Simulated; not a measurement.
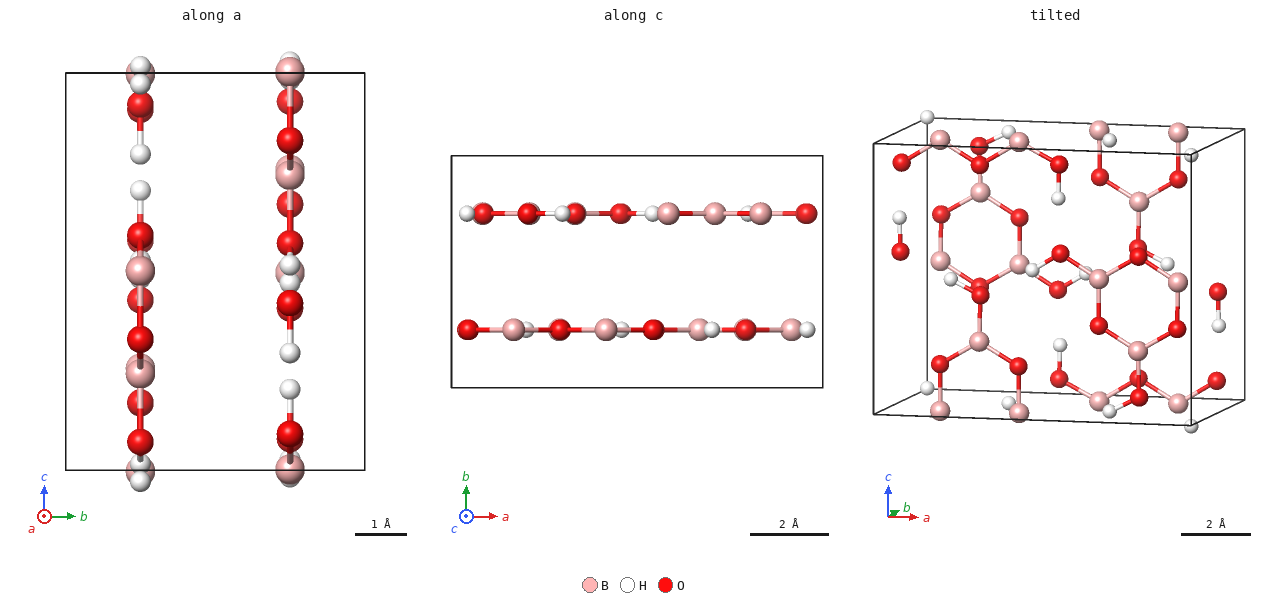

View along the a axis, along the c axis and slightly off an axis, drawn as a ball-and-stick model. The wireframe shows the conventional unit cell.

The composition is BHO₂.

> What surrounds each H atom?

Each H has one O at about 1.0 Å.

> To which atoms is each B bonded?

Three O in a trigonal planar arrangement at about 1.4 Å.

> What is the topology of the bonding, in broad terms?

The bonds build separate B3H3O6 groups.

Origin of the cell: a structure listed in the Materials Project. Earlier steps of the study may have refined or changed the cell and positions. It was the input of a calculation with the program.

At this level of theory the cell isn't at rest (compressed, at 5 GPa), so its distances can differ from those at equilibrium, the more so the softer the solid.

The run behind this (48 atoms in its input) needed 1.9 min (wall time) on one thread of Arm Neoverse V1, with a peak memory of 1 GiB. The host was shared, so the time is rough. The program was a development build.
